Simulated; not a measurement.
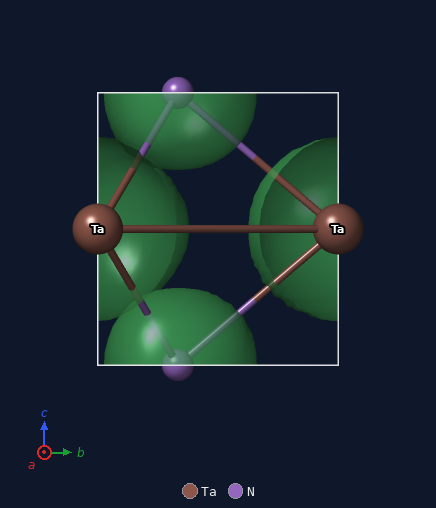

*TaN. Isosurface of the valence electron density at 0.8 e/Å³ (green), seen along the a axis. Sticks mark near contacts.*

Space group P-6m2.

All numbers below come from Kohn-Sham DFT of a periodic cell, HSE03, built-in PAW.

Core electrons are frozen (PAW), and the valence fields are smoothed inside the atomic spheres.

### Which contacts does the surface bridge?

At this value the density breaks into separate islands; it holds about 65 % of the electrons treated as valence (semicore included). It bridges none of the near contacts. It is pinched off along the sampled Ta–N (2.22 Å), Ta–Ta (2.87 Å) and Ta–Ta (2.93 Å) contacts. On the grid the lowest density along these lines, outside the cores, is 0.55 e/Å³ (Ta–N, 2.22 Å), 0.3 e/Å³ (Ta–Ta, 2.87 Å) and 0.3 e/Å³ (Ta–Ta, 2.93 Å).

Time and hardware: the HSE03 cell relaxation behind this (2 atoms in its input) took 34 s of wall time on one NVIDIA H100 GPU, with 2 threads of AMD EPYC 7R13 (Zen 3). The host was shared, so the time is rough. The program was a development build.
